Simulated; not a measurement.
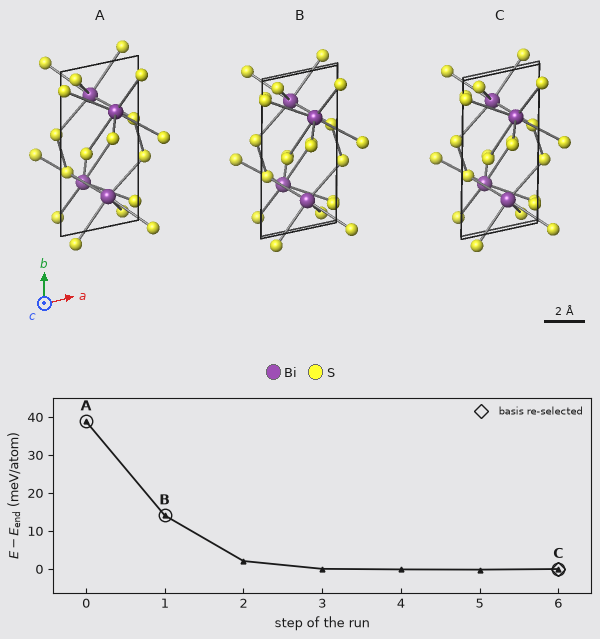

Frames of a relaxation of a crystal of BiS₂ (set up in P1) (coarse preliminary run), marked on the history of the run. The picture is a ball-and-stick view of the cell of the calculation, seen along the c axis.

These are results of DFT PBE, scalar-relativistic, plane waves, PAW, not measurements.

Input file:
```yaml
crystal:
  lattice:
    - [0.0229534651, -4.1421430529, 0.0111540159]
    - [-8.2961121248, -2.0264262971, -0.0524866255]
    - [-1.0008457799, -2.040465805, -9.4058420149]
  atoms:
    - { symbol: Bi, position: [0.7073708939, 0.6880635422, 0.902276794] }
    - { symbol: Bi, position: [0.6093405689, 0.1822159291, 0.6002918958] }
    - { symbol: Bi, position: [0.3794578068, 0.8215277661, 0.3931313929] }
    - { symbol: Bi, position: [0.2897867547, 0.2999402266, 0.0989409623] }
    - { symbol: S, position: [0.6717995618, 0.5282054466, 0.1591296904] }
    - { symbol: S, position: [0.191648405, 0.9335775862, 0.6524938619] }
    - { symbol: S, position: [0.0812698, 0.3816344242, 0.4579641231] }
    - { symbol: S, position: [0.797351886, 0.0738224724, 0.3484832838] }
    - { symbol: S, position: [0.957878764, 0.1197326703, 0.9476982087] }
    - { symbol: S, position: [0.9405477525, 0.6239324364, 0.5443955364] }
    - { symbol: S, position: [0.3295307156, 0.4693734995, 0.8472293188] }
    - { symbol: S, position: [0.0440170909, 0.8779740005, 0.0479649319] }
basis:
  ecutwfc: 420
kpoints:
  mp_grid: { grid: [4, 4, 4] }
hamiltonian:
  xc: pbe
scf:
  occupations: { method: gaussian, width: 0.1 }
  lower_state_search: "off"
output:
  forces: true
  stress: true
  eigenvalues: true
relax:
  adjacent_minimum: "off"
  f_tol: 0.025
  max_steps: 60
  cell: { stress_tol: 0.25 }
```

Command:
```bash
dft run input.yaml --threads 4 --pin off --max-ram 8192MiB --backend cpu --events-out ev --progress --plain --runs-dir out
```

Describe the path.

Answer. Over 5 accepted moves (6 points after the start) the energy falls by 38.9 meV per atom. Largest force component: 1.2 eV/Å at the start, 0.0071 eV/Å at the end. Pressure: −3.51 GPa at the start and 0.01 GPa at the end. At 1 point the geometry stayed and the basis and grid were re-selected for the new cell (energy shift of 0.2 meV per atom at most each time). The atom that moves furthest relative to the cell is S10 (0.12 Å roughly along [−3 −1 −1]). Largest moves by element: S 0.12 Å, Bi 0.07 Å. Cell: a 4.142 → 4.087 Å (−1.3 %), b 8.540 → 8.230 Å (−3.6 %), c 9.677 → 9.687 Å (+0.1 %), α 81.0° → 82.5°, γ 76.6° → 75.7°. Volume −4.9 %. Among the contacts that change: S7–S10 2.259 → 2.078 Å, Bi3–S10 3.035 → 2.878 Å, Bi4–S5 2.969 → 2.814 Å, Bi3–S8 2.992 → 2.849 Å. Among the angles between lasting bonds that change: Bi1–S12–S9 109.7° → 105.5°, Bi2–S8–Bi3 101.5° → 97.3°, S6–Bi3–S8 78.8° → 82.7°. Within 0.06 Å the space group is P1 at the start and C2/m at the end; at a tighter tolerance small leftover displacements or strains of the cell lower it. Cost: 2.2 min on 4 threads of Intel(R) Xeon(R) Platinum 8259CL CPU @ 2.50GHz (Skylake/Cascade Lake), with other jobs on the host, peak memory 1.1 GiB. From step 0 to 1: Bi and S atoms move most (0.09 Å), volume −8.0 %, energy −24.7 meV per atom. From step 1 to 6: S8 moves most (0.08 Å), volume +3.3 %, energy −14.1 meV per atom.

| step | E − E(0), meV/atom | largest force component, eV/Å | pressure, GPa | volume, Å³/atom | note |
| --- | --- | --- | --- | --- | --- |
| 0 | 0.00 | 1.2085 | -3.51 | 26.967 |  |
| 1 | -24.75 | 1.0539 | 1.96 | 24.813 |  |
| 2 | -36.75 | 0.4499 | 0.06 | 25.532 |  |
| 3 | -38.81 | 0.0864 | -0.02 | 25.646 |  |
| 4 | -38.95 | 0.0391 | -0.03 | 25.645 |  |
| 5 | -39.01 | 0.0071 | 0.01 | 25.643 |  |
| 6 | -38.85 | 0.0071 | 0.01 | 25.643 | same geometry, new basis |

Limits of the set-up: layers or molecules are held without a dispersion correction, so any spacing between them is unreliable.
